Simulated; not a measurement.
Input structure:

```
Al N
1.0
     4.36980    0.00000    0.00000
     0.00000    2.18490   -2.18490
     0.00000    9.73668    9.73668
Al N
6 6
Direct
  0.00000 0.00000 0.33170
  0.50000 0.50000 0.44390
  0.00000 0.00000 0.55610
  0.50000 0.50000 0.66830
  0.00000 0.00000 0.78050
  0.50000 0.50000 0.21950
  0.75000 0.00000 0.44390
  0.25000 0.50000 0.55610
  0.75000 0.00000 0.66830
  0.25000 0.50000 0.78050
  0.75000 0.00000 0.21950
  0.25000 0.50000 0.33170
```

What crystal do these data define?

Answer. The structure is one of AlN. One cell contains 6 Al, 6 N, 12 atoms in all. Al takes three kinds of site: two a cell with four N in a tetrahedral arrangement at 1.89 Å; two a cell with four N in a tetrahedral arrangement at 1.89 Å; two a cell with three N in a trigonal pyramidal arrangement at 1.89 Å. N takes three kinds of site: two a cell with four Al in a tetrahedral arrangement at 1.89 Å; two a cell with four Al in a tetrahedral arrangement at 1.89 Å; two a cell with three Al in a trigonal pyramidal arrangement at 1.89 Å. The contacts within bonding distance build AlN layers parallel to (001).

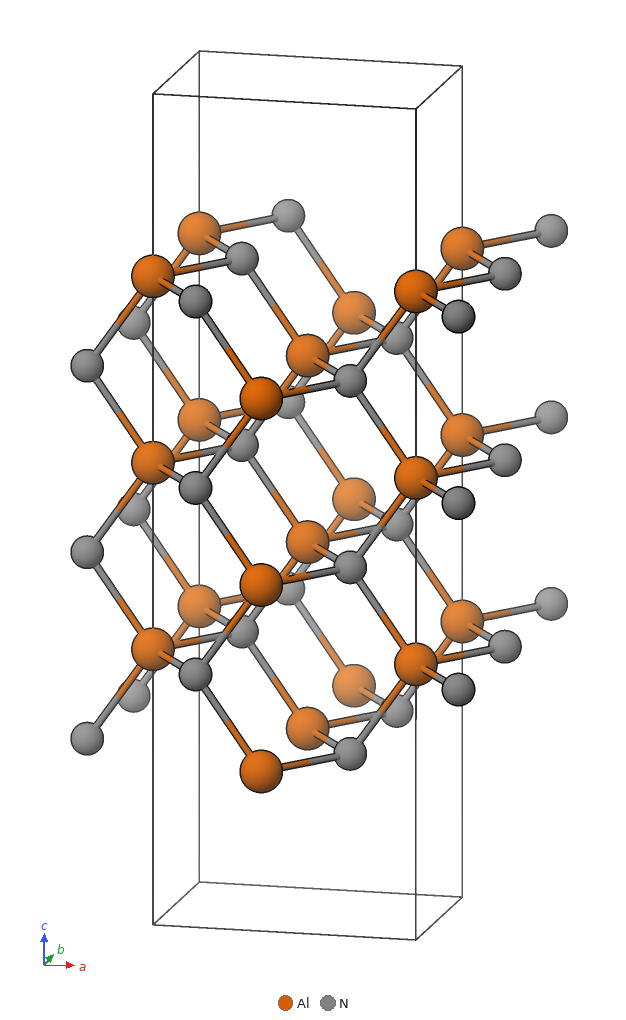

Ball-and-stick representation of a periodic structure, projected slightly off an axis. The frame is the simulation cell; atoms at its boundary are shown with their periodic copies. Periodic images bonded to atoms of the box are shown as well.

Its origin is a structure listed in the Materials Project. The crystal was then opened or pressed together across a cut. It was run through an electronic-structure code as a DFT input.

At this level of theory the run's own cell isn't at rest (stretched, at -4 GPa and forces up to 3.3 eV/Å), so its distances can differ from those at equilibrium, the more so the softer the solid.

Time and hardware: the r2SCAN single point behind this (12 atoms in its input) needed 22 s on 2 threads of Intel Xeon Platinum 8259CL (Skylake/Cascade Lake), with a peak memory of 0.77 GiB. Command: `dft run input.yaml --threads 2 --pin off --max-ram 5120MiB --backend cpu --events-out ev --progress --plain --runs-dir out`. The host was shared with other jobs. The program was a development build.
